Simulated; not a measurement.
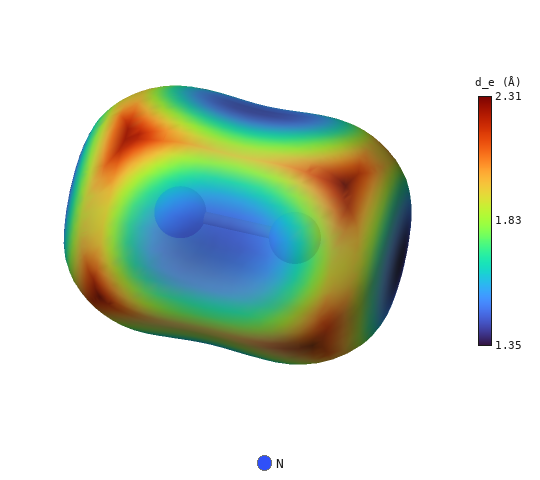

Hirshfeld surface computed for one N₂ unit (covalently bonded non-metal atoms) in SrN₂ (I4/mmm), coloured by d_e.

The surface is where the fragment's share of the procrystal density (the sum of the densities of spherically averaged neutral Hartree-Fock atoms) equals one half. d_i and d_e are the distances from the surface to the nearest nucleus inside and outside. From Rb on the atoms have core potentials, so only their outer electrons count.

Source of the atomic positions: the geometry relaxed with DFT PBE+D3(BJ), scalar-relativistic, plane waves, PAW.

```cif
data_structure
_symmetry_space_group_name_H-M 'P 1'
_symmetry_Int_Tables_number 1
_cell_length_a 3.7961
_cell_length_b 3.7961
_cell_length_c 6.2507
_cell_angle_alpha 90.000
_cell_angle_beta 90.000
_cell_angle_gamma 90.000
_cell_volume 90.07
loop_
_atom_site_label
_atom_site_type_symbol
_atom_site_fract_x
_atom_site_fract_y
_atom_site_fract_z
_atom_site_occupancy
Sr1 Sr 0.00000 0.00000 0.00000 1
N1 N 0.50000 0.50000 0.09994 1
N2 N 0.00000 0.00000 0.40006 1
Sr2 Sr 0.50000 0.50000 0.50000 1
N3 N 0.00000 0.00000 0.59994 1
N4 N 0.50000 0.50000 0.90006 1
```

**What is the shortest distance from the fragment to an atom outside it?**

N–Sr, 2.50 Å.

**How is the surface shared among contacts (nearest atom inside ··· nearest atom outside)?**

N···Sr 93 %, N···N 6.5 %. The surface faces 6 neighbours with more than 2 % of its area each: 6 Sr.

**Give the size and shape of the surface.**

It encloses about 16.6 Å³, has an area of about 33 Å² and a globularity of 0.97 (1 for a sphere).

Time and hardware: the PBE+D3(BJ) cell relaxation behind this (3 atoms in its input) took 92 s (wall time) on one thread of Arm Neoverse V2, with a peak memory of 0.55 GiB. Command: `dft run input.yaml --threads 1 --pin off --max-ram 2048MiB --backend cpu --events-out ev --progress --plain --runs-dir out`. The host was shared with other jobs. The program was a development build.
